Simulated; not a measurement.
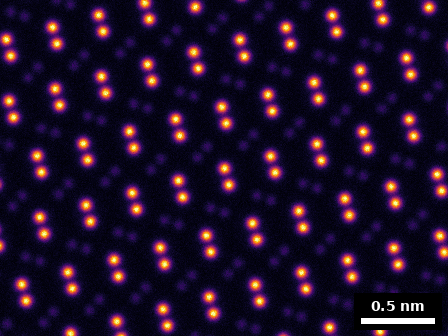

Z-contrast image of CeSi. Simulation: incoherent imaging, intensity Z^1.7 per atom, probe width 0.57 Å, thin sample. The probe carries 15 % of its weight in a tail 2.5 times as wide. The display is stretched by a gamma of 0.8; percentages refer to the linear signal. Shot noise was added.

**Measure the repeat of the pattern.**

The pattern repeats on a rectangular net of 3.3 × 8.3 Å.

**What is the plane group of the image?**

p2mg: mirror lines in one direction, glide lines across them, twofold points on the glide lines.

**How many columns does the smallest repeating cell hold, and how many levels of brightness?**

8 columns in the primitive cell of 27.3 Å², with 2 levels of brightness (about 100, 10 % of the brightest, counted from the darkest point).

The crystal is CeSi (Pnma, No. 62) seen along [011]. Structure used: the geometry given to an electronic-structure calculation, possibly off equilibrium.

Cost: the calculation behind this (8 atoms in its input) took 3.8 min on 2 threads (processor not recorded). The program was a development build.
